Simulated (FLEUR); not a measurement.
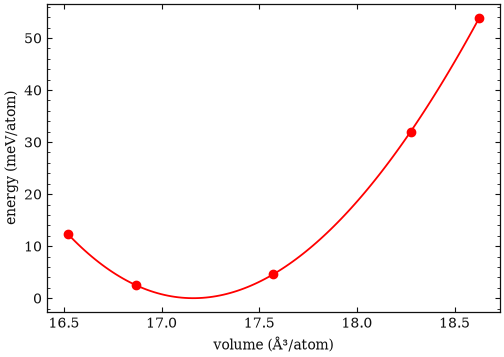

Caption: Energy against volume for TaTi, space group Cmmm (No. 65).

A third-order Birch–Murnaghan fit gives V0 = 17.16 Å³/atom, B0 = 156 GPa and B′ = 3.4. The energy is 12.41 meV/atom at volume 16.52 Å³/atom and 53.89 meV/atom at 18.63 Å³/atom; the lowest computed point is at volume 16.87 Å³/atom (2.47 meV/atom), and no other minimum shows among the points.

Method: all-electron LAPW DFT, no spin polarisation; energies at scaled volumes of the given cell, shape and fractions fixed, counted from the fit's minimum, third-order Birch-Murnaghan fit (FLEUR MaX-R8.1 (later development tree)). Level: SCAN.

- k mesh: 10×10×6
- occupations: Fermi–Dirac
- smearing width: 0.05 eV
- potentials: all electron
- program settings: basis FLAPW, kmax 4.1 1/bohr

Cell as given: a = 2.819 Å, b = 2.819 Å, c = 4.684 Å, α = 90.00°, β = 90.00°, γ = 109.20°; 2 atoms.

Keep in mind: the atomic fractions, and in a volume scan the shape, are frozen while scaling, which makes layered, chain and framework solids too stiff.
